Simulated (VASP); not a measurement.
Input of the run:

POSCAR:
```
InAs                                    
1.0
    0.0000000000      3.0451190924      3.0451190924
    3.0451190924      0.0000000000      3.0451190924
    3.0451190924      3.0451190924      0.0000000000
  In              As            
     1     1
Direct
     0.0000000000000000    0.0000000000000000    0.0000000000000000
     0.2500000000000000    0.2500000000000000    0.2500000000000000
```

INCAR.step1:
```
  ALGO = Normal
  EDIFF = 1E-5
  ENCUT = 520
  GGA = PE
  ISIF = 2
  ISMEAR = 0
  KPAR = 4
  LASPH = True
  LCHARG = False
  LREAL = False
  LWAVE = True
  NELM = 80
  PREC = Accurate
  SIGMA = 0.02
```

INCAR.step2:
```
  ALGO = Normal
  EDIFF = 1E-7
  ENCUT = 520
  GGA = PE
  HFSCREEN = 0.2
  ISIF = 2
  ISMEAR = 0
  ISTART = 1
  KPAR = 4
  LASPH = True
  LCHARG = False
  LHFCALC = True
  LREAL = False
  LWAVE = False
  NELM = 80
  PREC = Accurate
  PRECFOCK = Fast
  SIGMA = 0.02
```

KPOINTS:
```
k-points
0
Gamma
  6 6 6
```

KPOINTS_OPT:
```
path GXWKGLUWLK,UX
10
line-mode
reciprocal
 0.0000000000  0.0000000000  0.0000000000  G
 0.5000000000  0.0000000000  0.5000000000  X

 0.5000000000  0.0000000000  0.5000000000  X
 0.5000000000  0.2500000000  0.7500000000  W

 0.5000000000  0.2500000000  0.7500000000  W
 0.3750000000  0.3750000000  0.7500000000  K

 0.3750000000  0.3750000000  0.7500000000  K
 0.0000000000  0.0000000000  0.0000000000  G

 0.0000000000  0.0000000000  0.0000000000  G
 0.5000000000  0.5000000000  0.5000000000  L

 0.5000000000  0.5000000000  0.5000000000  L
 0.6250000000  0.2500000000  0.6250000000  U

 0.6250000000  0.2500000000  0.6250000000  U
 0.5000000000  0.2500000000  0.7500000000  W

 0.5000000000  0.2500000000  0.7500000000  W
 0.5000000000  0.5000000000  0.5000000000  L

 0.5000000000  0.5000000000  0.5000000000  L
 0.3750000000  0.3750000000  0.7500000000  K

 0.6250000000  0.2500000000  0.6250000000  U
 0.5000000000  0.0000000000  0.5000000000  X
```

System: zincblende InAs, space group F-43m, 2 atoms in the primitive cell.

Computed with VASP 6.6.1: HSE06, VASP PAW PBE potentials, release 64 (In_d, As), no spin polarisation, no spin-orbit coupling, 6×6×6 k mesh, 520 eV cutoff, Gaussian smearing of 0.02 eV.

What will the band structure look like? The path is Γ–X–W–K–Γ–L–U–W–L–K|U–X.

A semiconductor. The gap along this path is 0.42 eV and direct: both edges lie at Γ. Three bands meet at the valence-band top at Γ: it is triply degenerate (spin aside). The direct gaps are 4.83 eV at U, 4.83 eV at K and 0.42 eV at Γ.

The PAW data sets were made with another functional. Spin-orbit coupling is left out, which matters for In and As. The cell was derived from a database entry in an earlier step, so it needn't be the measured one.

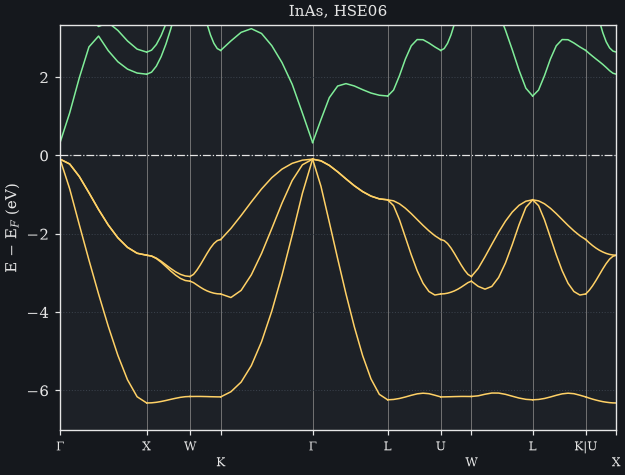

Band structure. Energies are counted from the Fermi level.

Run time: the HSE06 band structure behind this (2 atoms in its input) took 20 min (wall time) on 4 MPI ranks of Intel Xeon Platinum 8488C (Sapphire Rapids). Launch command: `mpirun -np 4 vasp_std > vasp.out`. The host was shared with other jobs, which can slow a run.
